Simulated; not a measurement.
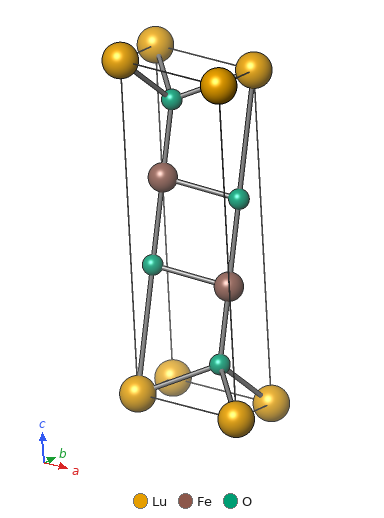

An orthographic ball-and-stick view of the structure, slightly off an axis. The cell (the run's own, in a reduced setting) is outlined; an atom on or near a face, edge or corner is repeated at each equivalent position.

```cif
data_structure
_symmetry_space_group_name_H-M 'P 1'
_symmetry_Int_Tables_number 1
_cell_length_a 3.4054
_cell_length_b 3.4054
_cell_length_c 8.5691
_cell_angle_alpha 101.461
_cell_angle_beta 90.000
_cell_angle_gamma 120.000
_cell_volume 83.76
loop_
_atom_site_label
_atom_site_type_symbol
_atom_site_fract_x
_atom_site_fract_y
_atom_site_fract_z
_atom_site_occupancy
Lu1 Lu 0.00000 0.00000 0.00000 1
Fe1 Fe 0.78482 0.56964 0.35446 1
Fe2 Fe 0.21518 0.43036 0.64554 1
O1 O 0.87190 0.74380 0.61570 1
O2 O 0.12810 0.25620 0.38430 1
O3 O 0.70740 0.41480 0.12220 1
O4 O 0.29260 0.58520 0.87780 1
```

The numbers come from DFT, PAW plane waves, r2SCAN, using a kinetic-energy cutoff of 500 eV, k-points about 0.36 Å⁻¹ apart, cold smearing of 0.11 eV, collinear spins.

**Which magnetic order comes out?**

In the lowest state found: ferromagnetic (within this cell). Site moments: 2 Fe +3.6 μB. The net spin moment of the whole cell is 9.0 μB, including what lies between the atoms and on sites without an arrow.

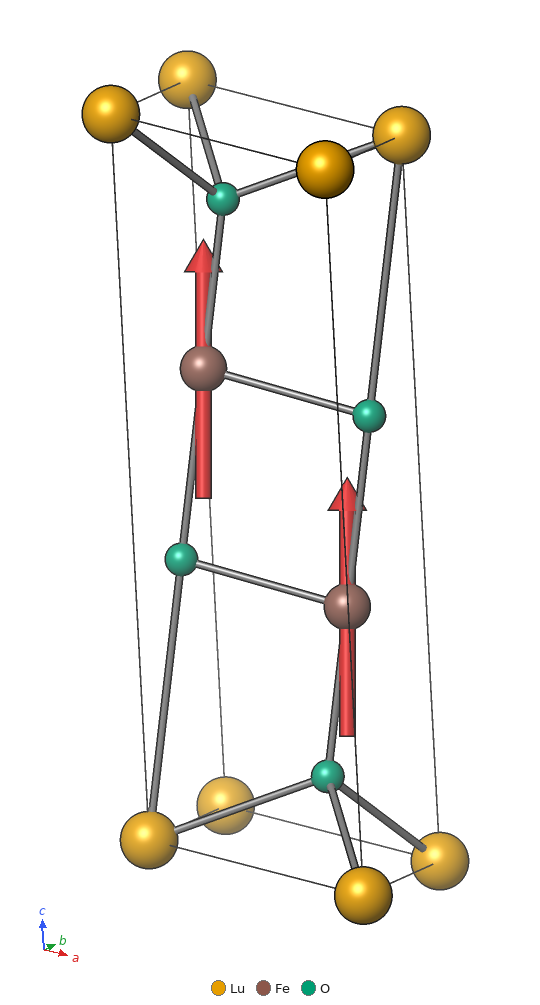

Arrows are the site magnetic moments above 0.25 μB (those induced on non-metal atoms are left out); longer means larger, and red and blue are up and down (without spin-orbit coupling the axis itself is arbitrary).

About the cell: it is a structure as deposited in the Crystallography Open Database, scaled to 97.0 % of the listed volume, and it is unrelaxed. The program was used for an electronic-structure calculation on it.

Timing: the run behind this (7 atoms in its input) took 7.1 min of wall time on one thread (processor not recorded). The program was a development build.
